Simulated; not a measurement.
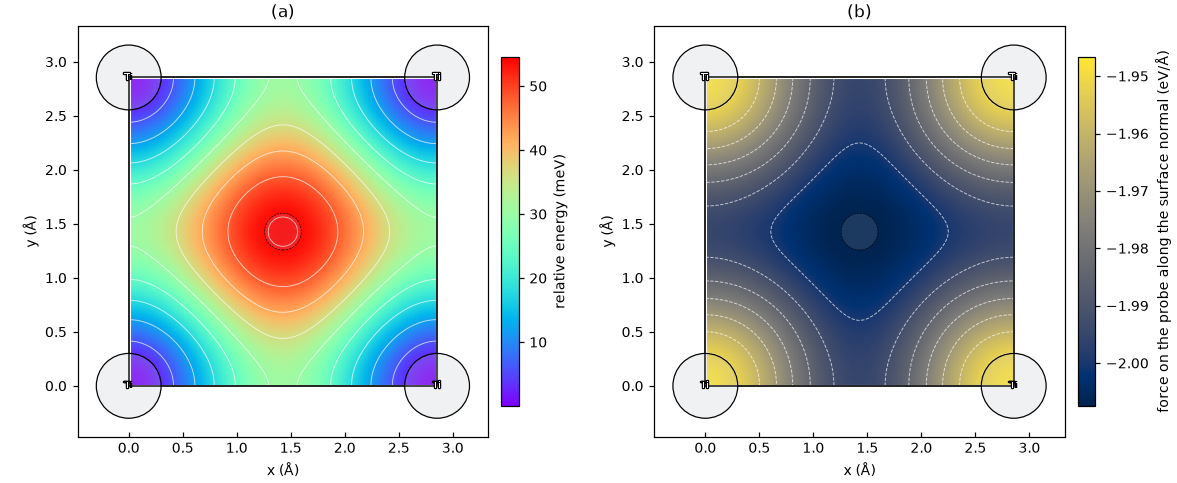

Br on a Ti(100) slab cut from the Fm-3m phase, its upper half relaxed before the scan (12 atoms of substrate and one adsorbate in a 2 × 2 cell). Br is moved over the surface cell at a fixed height above a rigid substrate; the origin of the map has the adsorbate above Ti9; the height is held at 3.00 Å. Places are given modulo a cell vector. The map is drawn in real space over the plane of the surface. The grid has 6 × 6 points; 10 points were computed and 26 follow by symmetry. Places are given in fractions of the 1 × 1 surface cell. All energies are given in meV relative to the lowest grid point. The runs have no spin polarisation, so an open-shell adsorbate far from the surface lies too high. At a fixed height the lowest place need not be the adsorption site. All numbers below come from DFT PBE+D3(BJ), scalar-relativistic, plane waves, PAW. Settings: cutoff 420 eV, k-mesh 5×5×1, gaussian smearing 0.1 eV, no spin polarisation.

Panel (a) is the energy and panel (b) the computed force on the probe along the surface normal on the same grid.

Drawn: a smooth colour map with a few white contour lines, labelled circles for the atoms of the top layer and small ones for the second layer, the outline of one cell of the plane. Between grid points the surface is interpolated.

**How does the force on the probe along the surface normal vary over the map, and what is it at the lowest grid point?**

It runs from −2.01 eV/Å at a fourfold hollow over a second-layer Ti atom, (3/6, 3/6) of the cell vectors to −1.95 eV/Å at the top site over a surface Ti atom, (0/6, 0/6) of the cell vectors. At the lowest grid point, the top site over a surface Ti atom, (0/6, 0/6) of the cell vectors, it is −1.95 eV/Å.

| second ↓, first → | 0/6 | 1/6 | 2/6 | 3/6 | 4/6 | 5/6 |
| --- | --- | --- | --- | --- | --- | --- |
| 5/6 | −1.96 | −1.97 | −1.99 | −2.00 | −1.99 | −1.97 |
| 4/6 | −1.98 | −1.99 | −2.00 | −2.00 | −2.00 | −1.99 |
| 3/6 | −2.00 | −2.00 | −2.00 | −2.01 | −2.00 | −2.00 |
| 2/6 | −1.98 | −1.99 | −2.00 | −2.00 | −2.00 | −1.99 |
| 1/6 | −1.96 | −1.97 | −1.99 | −2.00 | −1.99 | −1.97 |
| 0/6 | −1.95 | −1.96 | −1.98 | −2.00 | −1.98 | −1.96 |

PAW datasets: the set soft_1.

The run behind this (13 atoms in its input) took 19 min on 2 threads of Intel Xeon at 2.5 GHz (Skylake/Cascade Lake). The command was `dft run input.yaml --threads 2 --pin off --max-ram 6144MiB --backend cpu --events-out ev --progress --plain --runs-dir out`. The host was shared with other jobs. The program was a development build.
